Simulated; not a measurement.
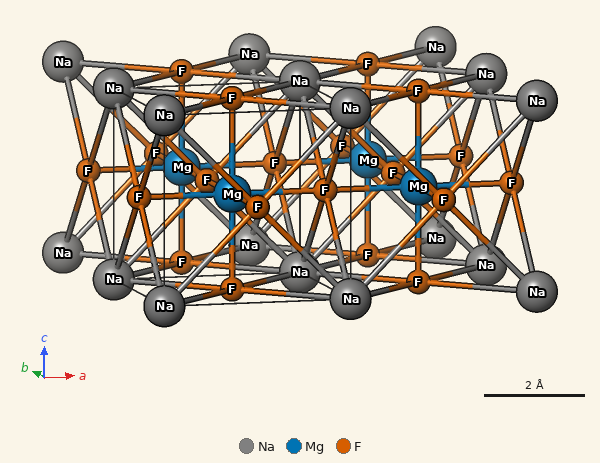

**Figure 1.** The structure as given in the input (ball-and-stick view of the cell of the calculation, repeated 2 × 2 × 1, seen slightly off an axis). An atom can appear more than once, as a periodic image.

## Run report: NaMgF3, band-structure calculation (part 1 of 2)

System: NaMgF3 (5 atoms in the cell).
Method: DFT, HSE06, plane waves, PAW, no spin polarisation (unnamed code).

The structure derives from a Materials Project entry. The geometry comes from this level: r2SCAN (a point of a series of strains).

### Input file
```yaml
crystal:
  lattice:
    - [3.8868830426, 0.0, 0.0]
    - [0.0, 3.8868830426, 0.0]
    - [0.0, 0.0, 3.8868830426]
  atoms:
    - { symbol: Na, position: [0.0, 0.0, 0.0] }
    - { symbol: Mg, position: [0.5, 0.5, 0.5] }
    - { symbol: F, position: [0.5, 0.5, 0.0] }
    - { symbol: F, position: [0.5, 0.0, 0.5] }
    - { symbol: F, position: [0.0, 0.5, 0.5] }
kpoints:
  mp_grid: { grid: [4, 4, 4] }
  band_path:
    path: [[0.0, 0.0, 0.0], [0.0, 0.5, 0.0], [0.5, 0.5, 0.0], [0.5, 0.5, 0.5]]
    npoints: 1
hamiltonian:
  xc: hse06
scf:
  occupations: { method: fixed }
  n_extra_bands: 5
output:
  forces: true
  stress: true
  eigenvalues: true
  write_density: true
  write_potential: true
  elf: true
  volumetric_format: npy
```

Run on 4 threads of Arm Neoverse V1, 24 GiB of memory available, shared host.

Launch command:
```bash
dft run input.yaml --threads 4 --pin off --max-ram 4608MiB --backend cpu --events-out ev --progress --plain --runs-dir out
```

### What the program printed
```
Warning: output.stress: scf.convergence.dr2_threshold = 1e-7 eV (the SCF's general default) is looser than the 5e-10 eV advised for a printed stress (1e-10 eV for each atom of the cell: 5). What an SCF threshold leaves in a stress goes as its square root, and in the free energy as the threshold itself, and one threshold admits the most on a small cell: of the crystals measured, under no hybrid functional and no lock of the moments, on runs that ended without the residual-converged pass, on stresses that held no estimate of that error, the worst erred by over 100 MPa in a component at 1e-7 eV an atom and by under 5 at 1e-10. Set scf.convergence.dr2_threshold to 5e-10 eV or tighter. The threshold is an SCF's pass mark: one that does not reach it within its budget of iterations ends unconverged, or closes short of it on a stop that the run arms, and scf.convergence.dr2_threshold's page says what that costs each kind of run
Warning: output.stress: scf.exx.energy_threshold = 1e-6 eV is looser than the 5e-8 eV advised for a stress under a hybrid functional (1e-8 eV for each atom of the cell: 5). Every SCF of the exchange loop can meet its threshold on dr2 while the loop round them stops early: no threshold on dr2 bounds what that leaves in the stress. Set scf.exx.energy_threshold to 5e-8 eV or tighter. The threshold is the loop's pass mark: a loop that does not reach it within its budget of cycles ends unconverged, and scf.exx.energy_threshold's page has the law
scf.n_extra_bands = 5 over 20 filled bands (N_el = 40.0): the run solves 25 bands
Engine: dft, aarch64-unknown-linux-gnu
Pseudopotentials: kind: paw
Pseudopotential: Na, paw, valence charge 9, recommended cutoff 420 eV (normal), Na.paw
Pseudopotential: Mg, paw, valence charge 10, recommended cutoff 420 eV (normal), Mg.paw
Pseudopotential: F, paw, valence charge 7, recommended cutoff 420 eV (normal), F.paw
Functional definition: HSE06
  parameter a = 0.25
  parameter omega = 0.11/bohr
  exchange = pbe_x - a*pbe_x_sr(omega) + a*exact_x_sr(omega)
  correlation = pbe_c
davidson cushion auto → on  (no smearing: the cushion is to keep the highest requested band from converging to the state above it; pin scf.eigensolver.cushion to override)
Crystal: 5 atoms, lattice volume = 58.722 Å³
Basis set: ecut = 420 eV, 1189 PW (Γ), exchange–correlation on 54×54×54 points (8 copies of the dense FFT grid, shifted against one another)
Bands: 25, of which v1, the nominal top of the filled ones, is band 20 counted from 1 (19 counted from 0)
Symmetry: 48 space group operations
Space group: Pm-3m (ITA 221), of the structure as read, at distance tolerance 3.9e-5 Å
k-points: 10 of 64
Non-local potential: Na, projectors of the file, l = 0: 3, l = 1: 2, l = 2: 1
Non-local potential: Mg, projectors of the file, l = 0: 3, l = 1: 2, l = 2: 1
Non-local potential: F, projectors of the file, l = 0: 2, l = 1: 2, l = 2: 1
PAW form: soft (Blöchl's): semilocal exchange-correlation on the pseudo side does not see the compensation charge
PAW frozen core: Na, regenerated for the run's functional, and the local potential with it (the file was generated under x = pbe(κ = 0.804, μ = 0.2195149727645171), c = pbe(β = 0.06672455060314922))
PAW frozen core: Mg, regenerated for the run's functional, and the local potential with it (the file was generated under x = pbe(κ = 0.804, μ = 0.2195149727645171), c = pbe(β = 0.06672455060314922))
PAW frozen core: F, regenerated for the run's functional, and the local potential with it (the file was generated under x = pbe(κ = 0.804, μ = 0.2195149727645171), c = pbe(β = 0.06672455060314922))
PAW one-centre angular grid: Na, 110 points (default); XC on 96 Gauss nodes
PAW one-centre angular grid: Mg, 110 points (default); XC on 96 Gauss nodes
PAW one-centre angular grid: F, 110 points (default); XC on 64 Gauss nodes
Initial density: superposition of atomic densities (neutral atoms: chi_scale 0, normalization atom), corrected by the library's trained network
Initial wavefunctions: pseudopotential atomic-orbital guess
Functional: x = pbe(κ = 0.804, μ = 0.2195149727645171), c = pbe(β = 0.06672455060314922), warm-up for x = pbe(κ = 0.804, μ = 0.2195149727645171) + 0.25 (exact − pbe) at short range (hse, ω = 0.20786987370883472 Å⁻¹), c = pbe(β = 0.06672455060314922); HSE06 as pw.x's `hse` composes it (authors' and Libxc's form: `xc: wpbeh`)
SCF iter   1: F=—  HF=-5842.875012 eV  |F-HF|=—  |Δ(HF+E_count)|=         —  Δρ=7.53e-4  dr2=1.74e-4  ethr=1.77e-3  ⟨swp⟩=2.3  Hψ=1686  notcnv=0
preconditioner: auto → none  [insulator: Δε(μ)=6.156 eV  Ē_g=21.499 eV  n_scr=18 (ndim 8)  ℏωp=26.5 eV  f_vac=0.117]
SCF iter   2: F=-5842.875397 eV  HF=-5842.875303 eV  |F-HF|=9.39e-5  |Δ(HF+E_count)|=   2.92e-4  Δρ=3.76e-4  dr2=3.12e-5  ethr=4.36e-7  ⟨swp⟩=4.9  Hψ=770  notcnv=0  defer=1
SCF 1 stopped early in 2 iterations: F = -5842.875397 eV  dr2 = 3.12e-5
  greatest PAW one-centre occupation: 1.000 electrons in one spin orbital (limit 2), on the Mg atom at site 1 (counted from 0), in its partial waves of l = 0
Initial density: handed on by an earlier stage of this run
Initial wavefunctions: those handed on with the density
Functional: x = pbe(κ = 0.804, μ = 0.2195149727645171) + 0.25 (exact − pbe) at short range (hse, ω = 0.20786987370883472 Å⁻¹), c = pbe(β = 0.06672455060314922); HSE06 as pw.x's `hse` composes it (authors' and Libxc's form: `xc: wpbeh`)
Exchange kernel: α = 0.2500, screened, ω = 0.2079 Å⁻¹, Wigner–Seitz truncation, v(0) = 1031.9780 eV·Å³, q-mesh 4×4×4, nearest image of the exchange supercell L = 15.55 Å, pair-density grid 20×20×20, without the augmentation charges, whose exchange is taken in its separable form by FFT convolution over the k-point mesh (sized by the pseudopotential files, 25×25×25 at the most), smooth part of the exact exchange by density-matrix convolution
Frozen-core exchange: fock
SCF iter   1: F=—  HF=-5843.006280 eV  |F-HF|=—  |Δ(HF+E_count)|=         —  Δρ=8.73e-3  dr2=4.01e-2  ethr=7.80e-7  ⟨swp⟩=5.9  Hψ=1176  notcnv=0
preconditioner: auto → none  [insulator: Δε(μ)=8.452 eV  Ē_g=24.565 eV  n_scr=18 (ndim 8)  ℏωp=26.5 eV  f_vac=0.117]
SCF iter   2: F=—  HF=-5842.993388 eV  |F-HF|=—  |Δ(HF+E_count)|=   1.29e-2  Δρ=4.91e-3  dr2=4.33e-3  ethr=7.80e-7  ⟨swp⟩=4.7  Hψ=978  notcnv=0
SCF iter   3: F=—  HF=-5843.000350 eV  |F-HF|=—  |Δ(HF+E_count)|=   6.96e-3  Δρ=1.94e-3  dr2=1.59e-3  ethr=7.80e-7  ⟨swp⟩=4.0  Hψ=840  notcnv=0
SCF iter   4: F=—  HF=-5842.999848 eV  |F-HF|=—  |Δ(HF+E_count)|=   5.02e-4  Δρ=5.49e-4  dr2=1.23e-4  ethr=7.80e-7  ⟨swp⟩=3.0  Hψ=755  notcnv=0
SCF iter   5: F=—  HF=-5842.999958 eV  |F-HF|=—  |Δ(HF+E_count)|=   1.10e-4  Δρ=2.87e-4  dr2=3.49e-5  ethr=2.60e-7  ⟨swp⟩=3.2  Hψ=614  notcnv=0
iter 6 solved again at ethr=4.79e-10 eV; its pass at ethr=8.04e-8 eV (dr2=1.92e-7 eV) is discarded
SCF iter   6: F=-5842.999940 eV  HF=-5842.999948 eV  |F-HF|=7.60e-6  |Δ(HF+E_count)|=   1.06e-5  Δρ=2.89e-5  dr2=2.91e-6  ethr=4.79e-10  ⟨swp⟩=4.0  Hψ=1348  notcnv=0
SCF 2 stopped early in 6 iterations: F = -5842.999940 eV  dr2 = 2.91e-6
hybrid outer 1: dexx = +9.114e-3 eV, tail = 6.71e-5 eV
Exchange kernel: α = 0.2500, screened, ω = 0.2079 Å⁻¹, Wigner–Seitz truncation, v(0) = 1031.9780 eV·Å³, q-mesh 4×4×4, nearest image of the exchange supercell L = 15.55 Å, pair-density grid 20×20×20, without the augmentation charges, whose exchange is taken in its separable form by FFT convolution over the k-point mesh (sized by the pseudopotential files, 25×25×25 at the most), smooth part of the exact exchange by density-matrix convolution
Frozen-core exchange: fock
SCF iter   1: F=—  HF=-5843.000080 eV  |F-HF|=—  |Δ(HF+E_count)|=         —  Δρ=6.98e-5  dr2=1.32e-6  ethr=8.38e-7  ⟨swp⟩=2.4  Hψ=555  notcnv=0
preconditioner: auto → none  [insulator: Δε(μ)=8.354 eV  Ē_g=24.478 eV  n_scr=18 (ndim 8)  ℏωp=26.5 eV  f_vac=0.140]
SCF iter   2: F=—  HF=-5843.000080 eV  |F-HF|=—  |Δ(HF+E_count)|=   4.95e-7  Δρ=2.42e-5  dr2=1.09e-7  ethr=2.91e-9  ⟨swp⟩=4.0  Hψ=834  notcnv=0
SCF iter   3: F=—  HF=-5843.000080 eV  |F-HF|=—  |Δ(HF+E_count)|=   4.10e-7  Δρ=8.56e-6  dr2=1.42e-8  ethr=2.14e-10  ⟨swp⟩=4.1  Hψ=830  notcnv=0
SCF iter   4: F=-5843.000080 eV  HF=-5843.000080 eV  |F-HF|=1.43e-9  |Δ(HF+E_count)|=   9.54e-9  Δρ=2.49e-6  dr2=1.57e-9  ethr=3.39e-11  ⟨swp⟩=3.0  Hψ=683  notcnv=0
SCF 3 converged in 4 iterations: F = -5843.000080 eV  dr2 = 1.57e-9
  Residual-converged pass: ⟨swp⟩=3.0  Hψ=521  notcnv=0  max |occ|·‖R‖ = 2.4e-6 eV (tolerance 2.4e-6 eV)  dr2=1.54e-9  dr2_onsite=4.16e-10  max |Δocc| = 0.0e0
```

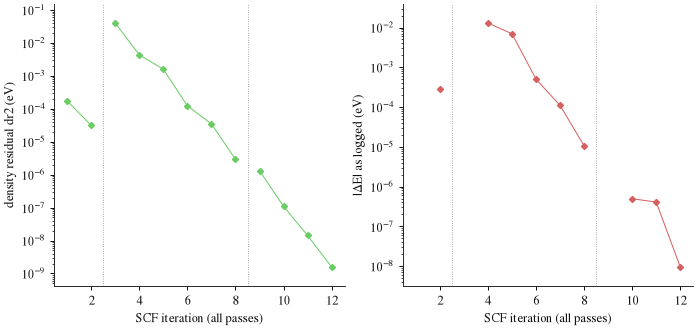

**Figure 2.** Convergence of the self-consistent field: density residual dr2 and size of the energy change against the SCF iteration. The run starts with a semilocal functional; after that each stretch between dotted lines is one SCF of the hybrid functional between two exact rebuilds of the exchange operator by the outer loop. Early passes are stopped at a loose threshold. The passes take 2, 6 and 4 iterations.

```
hybrid outer 2: dexx = +3.909e-7 eV, tail = 3.86e-8 eV, Δε = 2.84e-3 eV (about 1.29e-4 eV left of the loop's levels)
NSCF: frozen V_eff on 4 k-points
hybrid SCF converged: 2 outer / 10 inner (+2 warm-up), last move |dexx| = 3.91e-7 eV, tail = 3.86e-8 eV
Stability not checked: this state was not tested for a lower state beside it, because the functional holds exact exchange (a hybrid, or Hartree-Fock), whose exchange loop this test does not read (fock_operator; see scf.lower_state_search)
Free energy (F): -5843.000080 eV
Frozen-core exchange: fock
Harris-Foulkes:  -5843.000080 eV  (|F-HF|=1.43e-9)
Internal energy: -5843.000080 eV  (E = F + TS)
E sigma→0 (E₀):  -5843.000080 eV
Fermi energy:    0.247807 eV
--- Per-component energies (eV) ---
  E_band       = -761.174883
  E_kinetic    = 829.384359
  E_local      = -4444.039356  (includes V_loc(G=0)·N_el)
  E_nonlocal   = 425.791959
  E_hartree    = 1605.995350
  E_xc         = -249.372589
  E_vxc        = -317.213975  (∫ρ·V_xc dr)
  E_exx        = -175.393510  (= α·E_x^exact, valence–valence)
  E_paw        = -1044.242535  (= ΣΔE_a)
  E_vpaw       = -116.309826  (= ΣTr[D̂ρ^β])
  E_aug_tail   = 0.005929  (compensation charges beyond the density's cutoff)
  E_ewald      = -2790.970299
  E_core_change = -0.159387  (= ΣΔE_core)
  E_smearing   = -0.000000  (= −TS)
  E_closure    = -0.000000  (closes the sum)
  Σ components = -5843.000080   (vs F -5843.000080, Δ=-9.09e-13)
--- Forces (eV/Å), atoms counted from 1 ---
  atom   1  Na    -0.00000000     0.00000000     0.00000000
  atom   2  Mg     0.00000000     0.00000000    -0.00000000
  atom   3  F      0.00000000    -0.00000000     0.00000000
  atom   4  F      0.00000000    -0.00000000     0.00000000
  atom   5  F      0.00000000    -0.00000000    -0.00000000
  max |Σ_I F_I| component: 8.29e-29 eV/Å
--- Stress (GPa, compression-positive) ---
        1.201826       0.000000       0.000000
       -0.000000       1.201826       0.000000
        0.000000       0.000000       1.201826
  P = ⅓ Tr σ = 1.2018 GPa (12.018 kbar)
--- Band table (eV; the first three rows and the last of 10) ---
  k-point 0: bands = ["-73.9851", "-51.1432", "-38.9081", "-38.9081", "-38.9081", "-21.7612", "-21.3067", "-21.3067", "-21.3067", "-20.8978", "-20.8978", "-2.6060", "-2.6060", "-2.6060", "-0.4809", "-0.4809", "-0.4809", "-0.2060", "-0.2060", "-0.2060", "8.6011", "16.1708", "16.1708", "16.6719", "18.6401"]
  k-point 1: bands = ["-73.9851", "-51.1431", "-38.9137", "-38.9079", "-38.9079", "-21.7108", "-21.3058", "-21.3058", "-21.2699", "-20.9466", "-20.8930", "-2.4746", "-2.4432", "-2.4432", "-0.7896", "-0.6403", "-0.6403", "-0.5881", "-0.2803", "-0.2803", "9.6095", "14.5108", "16.9077", "17.2953", "18.1033"]
```

The HSE06 single point behind this (5 atoms in its input) took 12 s (wall time) on 4 threads of Arm Neoverse V1. The machine was shared, and the unnamed code was a development build.
